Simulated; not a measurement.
The compound is ZrO2 (space group P4_2/nmc, No. 137), taken as coordinates from a relaxation at fixed volume with the program, DFT PBE, scalar-relativistic, plane waves, PAW.

Space group P4_2/nmc:1 (No. 137). a = 3.533 Å, b = 3.533 Å, c = 5.049 Å, α = 90.00°, β = 90.00°, γ = 90.00°
```csv
atom,site,symmetry,x,y,z
Zr,2a,-4m2,0.0000,0.0000,0.0000
O,4d,2mm.,0.0000,0.5000,0.2151
```

Bonds are taken as O–Zr below 2.6 Å. The graph is simplified in the usual way: terminal and isolated atoms are pruned, two-connected atoms become edges.

What net does this leave?

The result is a binodal (4,8)-connected, three-periodic net: O is a 4-connected node; Zr is an 8-connected node, in the ratio 2:1. It is the flu net, known from fluorite. It is a single net, without interpenetration.

| node | links | point symbol | coordination sequence |
| --- | --- | --- | --- |
| O | 4 | 4⁶ | 4 22 24 82 64 |
| Zr | 8 | 4¹²·6¹²·8⁴ | 8 12 48 42 128 |

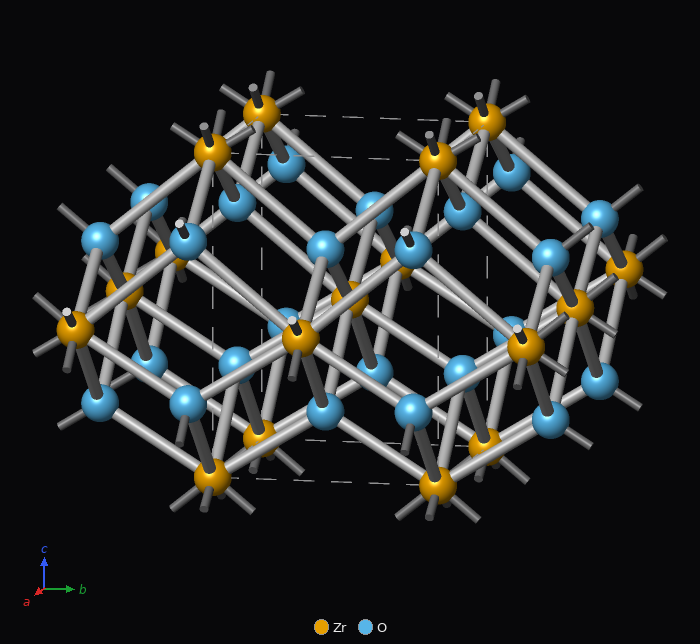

Nodes are coloured by topological kind. Edges to nodes outside the piece are drawn as stubs.

Time and hardware: a run of the PBE fixed-volume relaxation behind this (6 atoms in its input) took 22 s of wall time on one thread of Arm Neoverse V2. Command: `dft run input.yaml --threads 1 --pin off --max-ram 2560MiB --backend cpu --events-out ev --progress --plain --runs-dir out`. The host was shared, and the program was a development build.
